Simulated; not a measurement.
## PbCN2: an electron-density study

Space group Pnma; not relaxed (largest force 0.4 eV/Å); the calculation finds a residual pressure of about 3 GPa at this fixed cell. The cell comes from a database of computed structures, not from a measurement.

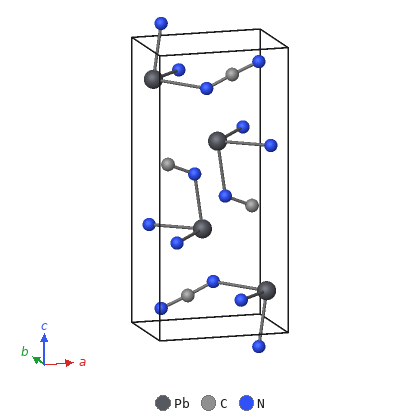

The conventional cell.

```
Pb C N
1.0
     5.54374    0.00000    0.00000
     0.00000    3.86142    0.00000
     0.00000    0.00000   12.01411
Pb C N
4 4 8
Direct
  0.88654 0.25000 0.13419
  0.11346 0.75000 0.86581
  0.38654 0.25000 0.36581
  0.61346 0.75000 0.63419
  0.61863 0.25000 0.90054
  0.38137 0.75000 0.09946
  0.11863 0.25000 0.59946
  0.88137 0.75000 0.40054
  0.67377 0.75000 0.43987
  0.32623 0.25000 0.56013
  0.17377 0.75000 0.06013
  0.82623 0.25000 0.93987
  0.08022 0.75000 0.35734
  0.91978 0.25000 0.64266
  0.58022 0.75000 0.14266
  0.41978 0.25000 0.85734
```

Theory: DFT PBE, scalar-relativistic, plane waves, PAW.

Core electrons are frozen (PAW), so the maps are meaningful between the atoms, not at the nuclei.

### 1. Bonding charge

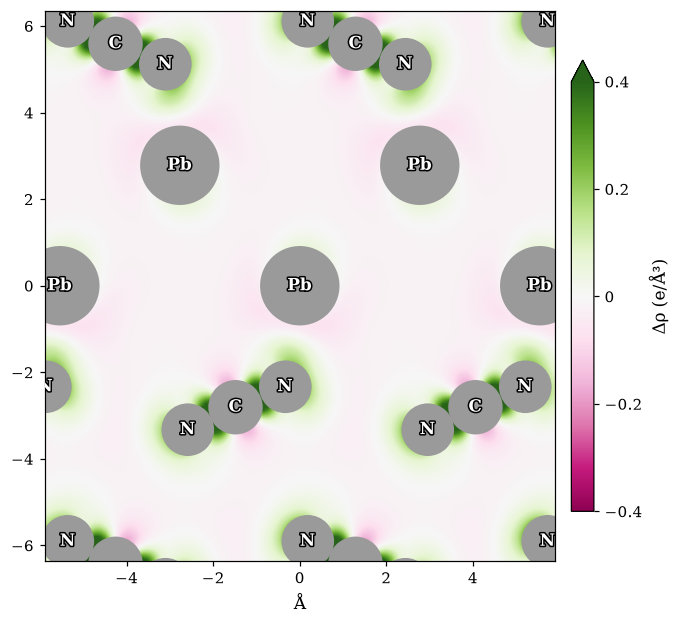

Density of the crystal less the sum of free-atom densities: a map on the (010) plane of the conventional cell, with grey discs over the atomic cores. Cores are masked to 0.9 Å (Pb), 0.6 Å (C) and 0.6 Å (N).

Q: Read the map: where is density gained and where lost?

A: C–N (1.22 Å): Δρ is +0.78 e/Å³ at the midpoint (inside or at the edge of a masked core, so read it with care).
N–Pb (2.36 Å): Δρ is +0.013 e/Å³ at the midpoint, so little or no bond charge builds up halfway.
Over the whole cell, outside the masked cores, the largest gain lies in the shortest C–N contact, between the masked cores, and the largest loss lies at the edge of the masked core of C.
The rearranged charge, half the integral of |Δρ|, is about 0.27 e an atom.

### 2. States by energy

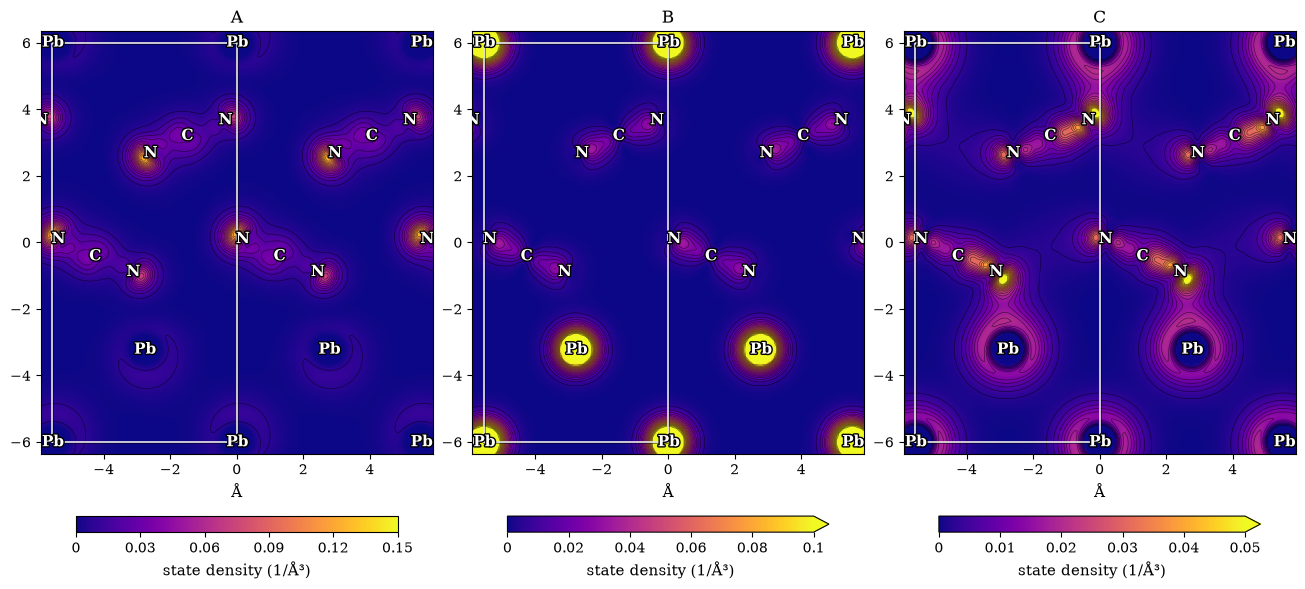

PbCN2: densities of the states in three energy windows, on the (010) plane of the conventional cell.

Q: Match the panels to the energy ranges (zero at the valence-band maximum): −16.7 to −15.3 eV, −9.4 to −7.5 eV and −4.3 to −2.1 eV.

A: Panel A: −4.3 to −2.1 eV, the middle third of the upper valence band, mainly N 2p (45 %), Pb 6s (20 %) and C 2p (15 %).
Panel B: −16.7 to −15.3 eV, a separate group of bands (semicore or deep states), mainly Pb 5d (80 %).
Panel C: −9.4 to −7.5 eV, a separate group of bands, mainly Pb 6s (55 %) and N 2p (30 %).
The characters are Löwdin shares on a minimal set of atomic orbitals.

### 3. Change of volume

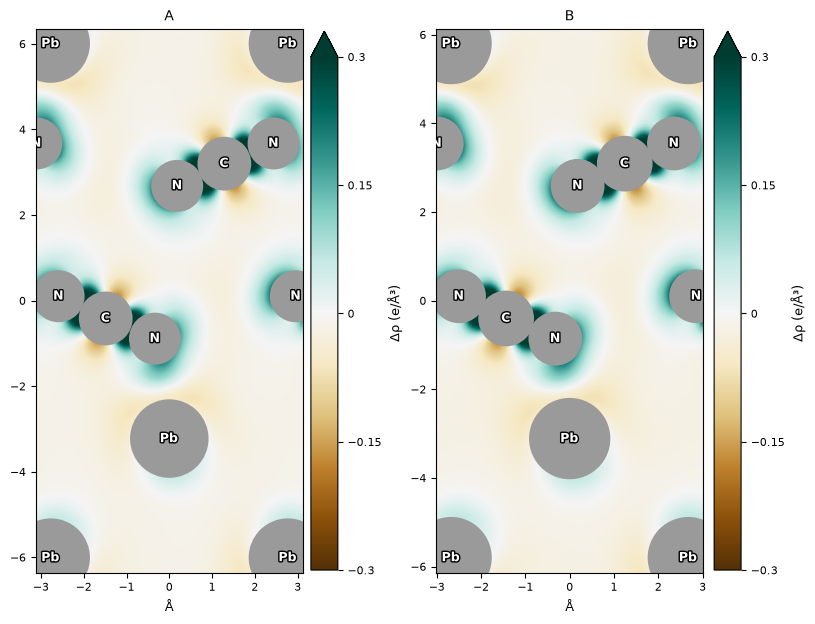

PbCN2: deformation density on the (010) plane of the conventional cell at two volumes, with the same fractional coordinates and one colour scale. Grey discs cover the cores. Panel B has 90 % of the volume of panel A.

Q: How do bonds, bonding charge and pressure respond to this change of volume?

A: From A to B, N–Pb goes from 2.36 to 2.28 Å, and Δρ at its midpoint stays at +0.013 e/Å³. The pressure is 3 GPa in A and 18 GPa in B. The rearranged charge is 0.27 e an atom in A and 0.27 e in B. The scaled cell isn't relaxed: forces reach 4.0 eV/Å.

### 4. Taking out a sublattice

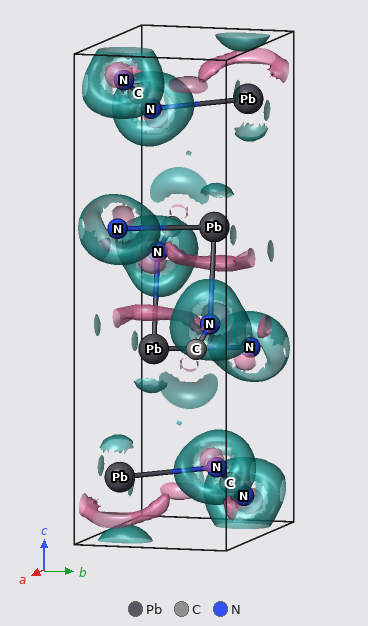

Density of the crystal less the densities of its Pb sublattice and of the rest (C and N), each computed alone with the atoms in place (the rest with spin, the Pb sublattice without): teal surfaces at +0.05 and pink ones at −0.05 e/Å³, in the conventional cell seen slightly off an axis (the regions close to the nuclei are left out). Cores are masked to 0.9 Å (Pb), 0.6 Å (C) and 0.6 Å (N).

Q: How does charge move when the Pb sublattice is put in?

A: Over the whole cell, outside the masked cores, the largest gain lies at the edge of the masked core of N, and the largest loss lies at the edge of the masked core of N.
About 0.7 e is rearranged for each Pb atom.

Q: How much energy binds the Pb sublattice to the rest, with both frozen?

A: E(crystal) − E(Pb sublattice) − E(rest) is −4.6 eV for each Pb atom (negative: bound). The references are the frozen sublattices, not the elements, so this isn't a formation energy. A moment in a sublattice run without spin would make it less negative.

### 5. Putting it together

The two pressures give a mean stiffness −ΔP/Δln V of about 148 GPa over this range, with the atoms held at their fractional positions.

Run times: 98 s (base cell), 30 s (state densities), 100 s (scaled cell), 100 s (the rest) and 14 s (sublattice Pb), on 4 threads of Arm Neoverse N1, with other jobs on the host.
